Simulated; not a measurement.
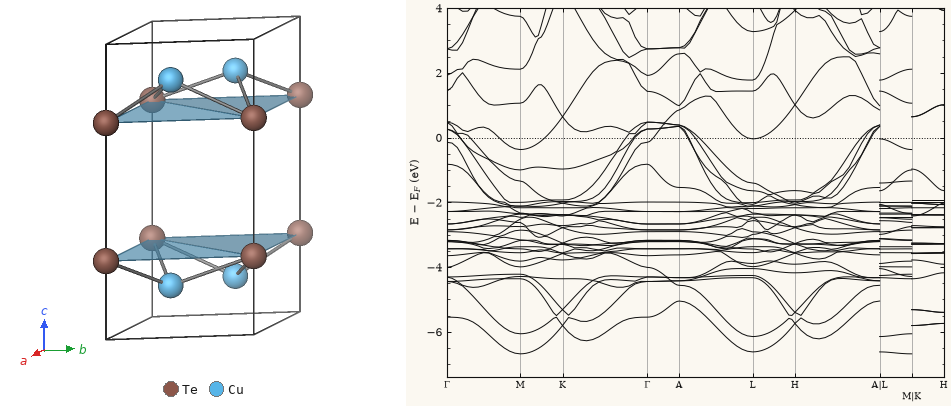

Describe the figure.

Band structure of Cu₂Te, space group P6/mmm, 6 atoms in the cell (a = 4.304 Å, c = 8.523 Å (hexagonal axes)), beside the structure. PBEsol, built-in PAW, no spin polarisation, no spin-orbit coupling, 7×7×3 k mesh, 420 eV cutoff, Fermi-Dirac smearing of 0.05 eV. Energies are counted from the Fermi level.

A metal: bands cross the Fermi level along this path. At Γ the nearest levels lie 0.15 eV below and 0.26 eV above the Fermi level.

Spin-orbit coupling is left out, which matters for Te. The PAW data sets were made with another functional. The cell is at −3 GPa in this functional. The cell is a database's computed one. Bands are joined in order of energy, so crossings between the computed points show as kinks or gaps.

Time and hardware: the PBEsol band structure behind this (6 atoms in its input) took 34 s on 2 threads of Arm Neoverse V1, with a peak memory of 0.83 GiB. The host was shared, and the program was a development build.
